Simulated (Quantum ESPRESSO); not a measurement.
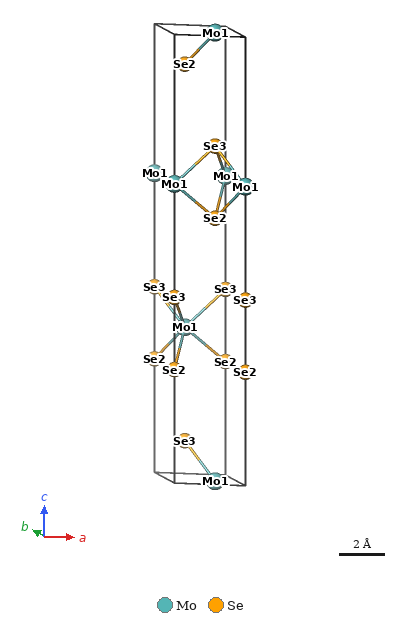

The structure (ball-and-stick view of the cell 3 times as large as that of the calculation, set on its symmetry axes, seen slightly off an axis; atoms are numbered from 1 in the order of the input). An atom can appear more than once, as a periodic image.

**Run report: MoSe₂, band-structure run (part 1 of 3)**

MoSe₂ (R3m, 3 atoms in the cell), computed with Kohn-Sham DFT of a periodic cell, LDA, GBRV 1.5 LDA, no spin polarisation (Quantum ESPRESSO 7.5).

The structure derives from a Materials Project entry.

## Input
```
&CONTROL
  calculation = 'scf'
  prefix = 'pwscf'
  outdir = './tmp'
  pseudo_dir = './pseudo'
  tprnfor = .true.
  tstress = .true.
  disk_io = 'low'
/
&SYSTEM
  ibrav = 0
  celldm(1) = 8
  nat = 3
  ntyp = 2
  ecutwfc = 45
  ecutrho = 360
  nbnd = 20
  occupations = 'smearing'
  smearing = 'fd'
  degauss = 0.00367493
/
&ELECTRONS
  conv_thr = 6d-10
  electron_maxstep = 120
  mixing_beta = 0.5
/
ATOMIC_SPECIES
Mo    95.9500 mo_lda_v1.uspp.F.UPF
Se    78.9710 se_lda_v1.uspp.F.UPF
CELL_PARAMETERS alat
  0.3921343432778   0.2263988686475   1.6203896926358
 -0.3921343432778   0.2263988686475   1.6203896926358
  0.0000000000000  -0.4527977372951   1.6203896926358
ATOMIC_POSITIONS crystal
Mo     0.6667599600    0.6667599600    0.6667599600
Se     0.2530624500    0.2530624500    0.2530624500
Se     0.4138445900    0.4138445900    0.4138445900
K_POINTS automatic
9 9 9 0 0 0
```

## File bands.in
```
&CONTROL
  calculation = 'bands'
  prefix = 'pwscf'
  outdir = './tmp'
  pseudo_dir = './pseudo'
  disk_io = 'low'
  verbosity = 'high'
/
&SYSTEM
  ibrav = 0
  celldm(1) = 8
  nat = 3
  ntyp = 2
  ecutwfc = 45
  ecutrho = 360
  nbnd = 20
  occupations = 'smearing'
  smearing = 'fd'
  degauss = 0.00367493
/
&ELECTRONS
  conv_thr = 1d-08
  electron_maxstep = 120
  mixing_beta = 0.5
  diago_full_acc = .true.
  startingwfc = 'random'
/
ATOMIC_SPECIES
Mo    95.9500 mo_lda_v1.uspp.F.UPF
Se    78.9710 se_lda_v1.uspp.F.UPF
CELL_PARAMETERS alat
  0.3921343432778   0.2263988686475   1.6203896926358
 -0.3921343432778   0.2263988686475   1.6203896926358
  0.0000000000000  -0.4527977372951   1.6203896926358
ATOMIC_POSITIONS crystal
Mo     0.6667599600    0.6667599600    0.6667599600
Se     0.2530624500    0.2530624500    0.2530624500
Se     0.4138445900    0.4138445900    0.4138445900
K_POINTS crystal
60
 0.0000000000  0.0000000000  0.0000000000 1
 0.0555555556  0.0000000000  0.0000000000 1
 0.1111111111  0.0000000000  0.0000000000 1
 0.1666666667  0.0000000000  0.0000000000 1
 0.2222222222  0.0000000000  0.0000000000 1
 0.2777777778  0.0000000000  0.0000000000 1
 0.3333333333  0.0000000000  0.0000000000 1
 0.3888888889  0.0000000000  0.0000000000 1
 0.4444444444  0.0000000000  0.0000000000 1
 0.5000000000  0.0000000000  0.0000000000 1
 0.5000000000  0.0359361783 -0.0359361783 1
 0.5000000000  0.0718723566 -0.0718723566 1
 0.5000000000  0.1078085348 -0.1078085348 1
 0.5000000000  0.1437447131 -0.1437447131 1
 0.5000000000  0.1796808914 -0.1796808914 1
 0.8203191086  0.5000000000  0.1796808914 1
 0.7882871978  0.5000000000  0.2117128022 1
 0.7562552869  0.5000000000  0.2437447131 1
 0.7242233760  0.5000000000  0.2757766240 1
 0.6921914652  0.5000000000  0.3078085348 1
 0.6601595543  0.5000000000  0.3398404457 1
 0.6281276434  0.5000000000  0.3718723566 1
 0.5960957326  0.5000000000  0.4039042674 1
 0.5640638217  0.5000000000  0.4359361783 1
 0.5320319109  0.5000000000  0.4679680891 1
 0.5000000000  0.5000000000  0.5000000000 1
 0.3333333333  0.3333333333  0.3333333333 1
 0.1666666667  0.1666666667  0.1666666667 1
 0.0000000000  0.0000000000  0.0000000000 1
 0.0308945860  0.0000000000 -0.0308945860 1
 0.0617891719  0.0000000000 -0.0617891719 1
 0.0926837579  0.0000000000 -0.0926837579 1
 0.1235783439  0.0000000000 -0.1235783439 1
 0.1544729299  0.0000000000 -0.1544729299 1
 0.1853675158  0.0000000000 -0.1853675158 1
 0.2162621018  0.0000000000 -0.2162621018 1
 0.2471566878  0.0000000000 -0.2471566878 1
 0.2780512737  0.0000000000 -0.2780512737 1
 0.3089458597  0.0000000000 -0.3089458597 1
 0.3398404457  0.0000000000 -0.3398404457 1
 0.6601595543  0.3398404457  0.0000000000 1
 0.6281276434  0.3718723566  0.0000000000 1
 0.5960957326  0.4039042674  0.0000000000 1
 0.5640638217  0.4359361783  0.0000000000 1
 0.5320319109  0.4679680891  0.0000000000 1
 0.5000000000  0.5000000000  0.0000000000 1
 0.6601595543  0.6601595543  0.1796808914 1
 0.6441435989  0.6441435989  0.2117128022 1
 0.6281276434  0.6281276434  0.2437447131 1
 0.6121116880  0.6121116880  0.2757766240 1
 0.5960957326  0.5960957326  0.3078085348 1
 0.5800797772  0.5800797772  0.3398404457 1
 0.5640638217  0.5640638217  0.3718723566 1
 0.5480478663  0.5480478663  0.4039042674 1
 0.5320319109  0.5320319109  0.4359361783 1
 0.5160159554  0.5160159554  0.4679680891 1
 0.5000000000  0.5000000000  0.5000000000 1
 0.5000000000  0.0000000000  0.0000000000 1
 0.6601595543  0.1699202228  0.1699202228 1
 0.8203191086  0.3398404457  0.3398404457 1
```

Run as:
```bash
OMP_NUM_THREADS=1 mpirun -n 2 pw.x -nk 2 -in pw.in > pw.out
OMP_NUM_THREADS=1 mpirun -n 2 pw.x -nk 2 -in bands.in > bands.out
```

## The program's output
```
This program is part of the open-source Quantum ESPRESSO suite
     for quantum simulation of materials; please cite
         "P. Giannozzi et al., J. Phys.:Condens. Matter 21 395502 (2009);
         "P. Giannozzi et al., J. Phys.:Condens. Matter 29 465901 (2017);
         "P. Giannozzi et al., J. Chem. Phys. 152 154105 (2020);
          URL
     in publications or presentations arising from this work. More details at

     Message from routine setup:
     using ibrav=0 with symmetry is DISCOURAGED, use correct ibrav instead

     K-points division:     npool     =       2
     Subspace diagonalization in iterative solution of the eigenvalue problem:
     a serial algorithm will be used

     G-vector sticks info
     --------------------
     sticks:   dense  smooth     PW     G-vecs:    dense   smooth      PW
     Sum        2341    1179    391                50899    18103    3475

     Using Slab Decomposition

     bravais-lattice index     =            0
     lattice parameter (alat)  =       8.0000  a.u.
     unit-cell volume          =     441.9263 (a.u.)^3
     number of atoms/cell      =            3
     number of atomic types    =            2
     number of electrons       =        26.00
     number of Kohn-Sham states=           20
     kinetic-energy cutoff     =      45.0000  Ry
     charge density cutoff     =     360.0000  Ry
     scf convergence threshold =      6.0E-10
     mixing beta               =       0.5000
     number of iterations used =            8  plain     mixing
     Exchange-correlation= SLA  PZ   NOGX NOGC
                           (   1   1   0   0   0   0   0)

     celldm(1)=   8.000000  celldm(2)=   0.000000  celldm(3)=   0.000000
     celldm(4)=   0.000000  celldm(5)=   0.000000  celldm(6)=   0.000000

     crystal axes: (cart. coord. in units of alat)
               a(1) = (   0.392134   0.226399   1.620390 )
               a(2) = (  -0.392134   0.226399   1.620390 )
               a(3) = (   0.000000  -0.452798   1.620390 )

     reciprocal axes: (cart. coord. in units 2 pi/alat)
               b(1) = (  1.275073  0.736164  0.205712 )
               b(2) = ( -1.275073  0.736164  0.205712 )
               b(3) = (  0.000000 -1.472328  0.205712 )

     PseudoPot. # 1 for Mo read from file:
     mo_lda_v1.uspp.F.UPF
     Pseudo is Ultrasoft + core correction, Zval = 14.0
     Generated by new atomic code, or converted to UPF format
     Using radial grid of  889 points,  6 beta functions with:
                l(1) =   0
                l(2) =   0
                l(3) =   1
                l(4) =   1
                l(5) =   2
                l(6) =   2
     Q(r) pseudized with  6 coefficients,  rinner =    1.000   1.000   1.000
                                                       1.000   1.000

     PseudoPot. # 2 for Se read from file:
     se_lda_v1.uspp.F.UPF
     Pseudo is Ultrasoft + core correction, Zval =  6.0
     Generated by new atomic code, or converted to UPF format
     Using radial grid of  877 points,  6 beta functions with:
                l(1) =   0
                l(2) =   0
                l(3) =   1
                l(4) =   1
                l(5) =   2
                l(6) =   2
     Q(r) pseudized with  8 coefficients,  rinner =    1.300   1.300   1.300
                                                       1.300   1.300

     atomic species   valence    mass     pseudopotential
     Mo               14.00    95.95000     Mo( 1.00)
     Se                6.00    78.97100     Se( 1.00)

      6 Sym. Ops. (no inversion) found

   Cartesian axes

     site n.     atom                  positions (alat units)
         1        Mo     tau(   1) = (   0.0000000  -0.0000000   3.2412329  )
         2        Se     tau(   2) = (   0.0000000  -0.0000000   1.2301794  )
         3        Se     tau(   3) = (  -0.0000000  -0.0000000   2.0117685  )

     number of k points=    85  Fermi-Dirac smearing, width (Ry)=  0.0037
                       cart. coord. in units 2pi/alat
        k(    1) = (   0.0000000   0.0000000   0.0000000), wk =   0.0027435
        k(    2) = (   0.0000000  -0.1635920   0.0228569), wk =   0.0164609
        k(    3) = (   0.0000000  -0.3271839   0.0457137), wk =   0.0164609
        k(    4) = (   0.0000000  -0.4907759   0.0685706), wk =   0.0164609
        k(    5) = (   0.0000000  -0.6543679   0.0914275), wk =   0.0164609
        k(    6) = (  -0.1416748  -0.0817960   0.0457137), wk =   0.0164609
        k(    7) = (  -0.1416748  -0.2453880   0.0685706), wk =   0.0329218
        k(    8) = (  -0.1416748  -0.4089799   0.0914275), wk =   0.0329218
        k(    9) = (  -0.1416748  -0.5725719   0.1142844), wk =   0.0329218
        k(   10) = (  -0.1416748   0.7361639  -0.0685706), wk =   0.0329218
        k(   11) = (  -0.1416748   0.5725719  -0.0457137), wk =   0.0329218
        k(   12) = (  -0.1416748   0.4089799  -0.0228569), wk =   0.0329218
        k(   13) = (  -0.1416748   0.2453880   0.0000000), wk =   0.0164609
        k(   14) = (  -0.2833496  -0.1635920   0.0914275), wk =   0.0164609
        k(   15) = (  -0.2833496  -0.3271839   0.1142844), wk =   0.0329218
        k(   16) = (  -0.2833496  -0.4907759   0.1371412), wk =   0.0329218
        k(   17) = (  -0.2833496   0.8179599  -0.0457137), wk =   0.0329218
        k(   18) = (  -0.2833496   0.6543679  -0.0228569), wk =   0.0329218
        k(   19) = (  -0.2833496   0.4907759   0.0000000), wk =   0.0164609
        k(   20) = (  -0.4250244  -0.2453880   0.1371412), wk =   0.0164609
        k(   21) = (  -0.4250244  -0.4089799   0.1599981), wk =   0.0329218
        k(   22) = (  -0.4250244   0.8997558  -0.0228569), wk =   0.0329218
        k(   23) = (  -0.4250244   0.7361639   0.0000000), wk =   0.0164609
        k(   24) = (  -0.5666992  -0.3271839   0.1828550), wk =   0.0164609
        k(   25) = (  -0.5666992   0.9815518   0.0000000), wk =   0.0164609
        k(   26) = (   0.0000000   0.0000000   0.0685706), wk =   0.0054870
        k(   27) = (   0.0000000  -0.1635920   0.0914275), wk =   0.0164609
        k(   28) = (   0.0000000  -0.3271839   0.1142844), wk =   0.0164609
        k(   29) = (   0.0000000  -0.4907759   0.1371412), wk =   0.0164609
        k(   30) = (   0.0000000   0.8179599  -0.0457137), wk =   0.0164609
        k(   31) = (   0.0000000   0.6543679  -0.0228569), wk =   0.0164609
        k(   32) = (   0.0000000   0.4907759   0.0000000), wk =   0.0164609
        k(   33) = (   0.0000000   0.3271839   0.0228569), wk =   0.0164609
        k(   34) = (  -0.1416748  -0.0817960   0.1142844), wk =   0.0164609
        k(   35) = (  -0.1416748  -0.2453880   0.1371412), wk =   0.0329218
        k(   36) = (  -0.1416748  -0.4089799   0.1599981), wk =   0.0329218
        k(   37) = (  -0.1416748   0.8997558  -0.0228569), wk =   0.0329218
        k(   38) = (  -0.1416748   0.7361639   0.0000000), wk =   0.0329218
        k(   39) = (  -0.1416748   0.5725719   0.0228569), wk =   0.0329218
        k(   40) = (  -0.1416748   0.4089799   0.0457137), wk =   0.0329218
        k(   41) = (  -0.2833496  -0.1635920   0.1599981), wk =   0.0164609
        k(   42) = (  -0.2833496  -0.3271839   0.1828550), wk =   0.0329218
        k(   43) = (  -0.2833496   0.9815518   0.0000000), wk =   0.0329218
        k(   44) = (  -0.2833496   0.8179599   0.0228569), wk =   0.0329218
        k(   45) = (  -0.2833496   0.6543679   0.0457137), wk =   0.0329218
        k(   46) = (  -0.2833496   0.4907759   0.0685706), wk =   0.0329218
        k(   47) = (  -0.4250244  -0.2453880   0.2057118), wk =   0.0164609
        k(   48) = (  -0.4250244   1.0633478   0.0228569), wk =   0.0329218
        k(   49) = (  -0.4250244   0.8997558   0.0457137), wk =   0.0329218
        k(   50) = (  -0.4250244   0.7361639   0.0685706), wk =   0.0329218
        k(   51) = (  -0.4250244   0.5725719   0.0914275), wk =   0.0329218
        k(   52) = (   0.7083740   0.4089799  -0.1599981), wk =   0.0164609
        k(   53) = (   0.7083740   0.2453880  -0.1371412), wk =   0.0329218
        k(   54) = (   0.7083740   0.0817960  -0.1142844), wk =   0.0329218
        k(   55) = (   0.5666992   0.3271839  -0.1142844), wk =   0.0164609
        k(   56) = (   0.5666992   0.1635920  -0.0914275), wk =   0.0329218
        k(   57) = (   0.4250244   0.2453880  -0.0685706), wk =   0.0164609
        k(   58) = (   0.0000000   0.0000000   0.1371412), wk =   0.0054870
        k(   59) = (   0.0000000  -0.1635920   0.1599981), wk =   0.0164609
        k(   60) = (   0.0000000  -0.3271839   0.1828550), wk =   0.0164609
        k(   61) = (   0.0000000   0.9815518   0.0000000), wk =   0.0164609
        k(   62) = (   0.0000000   0.8179599   0.0228569), wk =   0.0164609
        k(   63) = (   0.0000000   0.6543679   0.0457137), wk =   0.0164609
        k(   64) = (  -0.1416748  -0.0817960   0.1828550), wk =   0.0164609
        k(   65) = (  -0.1416748  -0.2453880   0.2057118), wk =   0.0329218
        k(   66) = (  -0.1416748   1.0633478   0.0228569), wk =   0.0329218
        k(   67) = (  -0.1416748   0.8997558   0.0457137), wk =   0.0329218
        k(   68) = (  -0.1416748   0.7361639   0.0685706), wk =   0.0329218
        k(   69) = (  -0.2833496  -0.1635920   0.2285687), wk =   0.0164609
        k(   70) = (  -0.2833496   1.1451438   0.0457137), wk =   0.0329218
        k(   71) = (  -0.2833496   0.9815518   0.0685706), wk =   0.0329218
        k(   72) = (  -0.2833496   0.8179599   0.0914275), wk =   0.0329218
        k(   73) = (   0.8500488   0.4907759  -0.1371412), wk =   0.0164609
        k(   74) = (   0.8500488   0.3271839  -0.1142844), wk =   0.0329218
        k(   75) = (   0.7083740   0.4089799  -0.0914275), wk =   0.0164609
        k(   76) = (   0.0000000  -0.0000000   0.2057118), wk =   0.0054870
        k(   77) = (   0.0000000  -0.1635920   0.2285687), wk =   0.0164609
        k(   78) = (   0.0000000   1.1451438   0.0457137), wk =   0.0164609
        k(   79) = (   0.0000000   0.9815518   0.0685706), wk =   0.0164609
        k(   80) = (  -0.1416748  -0.0817960   0.2514256), wk =   0.0164609
        k(   81) = (  -0.1416748   1.2269398   0.0685706), wk =   0.0329218
        k(   82) = (  -0.1416748   1.0633478   0.0914275), wk =   0.0329218
        k(   83) = (   0.9917236   0.5725719  -0.1142844), wk =   0.0164609
        k(   84) = (   0.0000000   0.0000000   0.2742824), wk =   0.0054870
        k(   85) = (  -0.0000000   1.3087358   0.0914275), wk =   0.0164609

     Dense  grid:    50899 G-vectors     FFT dimensions: (  81,  81,  81)

     Smooth grid:    18103 G-vectors     FFT dimensions: (  60,  60,  60)

     Initial potential from superposition of free atoms

     starting charge      25.9990, renormalised to      26.0000

     negative rho (up, down):  5.604E-06 0.000E+00
     Starting wfcs are   21 randomized atomic wfcs

     Self-consistent Calculation
```

Run time: the LDA band structure behind this (3 atoms in its input) needed 3.7 min of wall time on 2 MPI ranks of Intel Xeon Platinum 8488C (Sapphire Rapids). The host was shared with other jobs, which can slow a run.
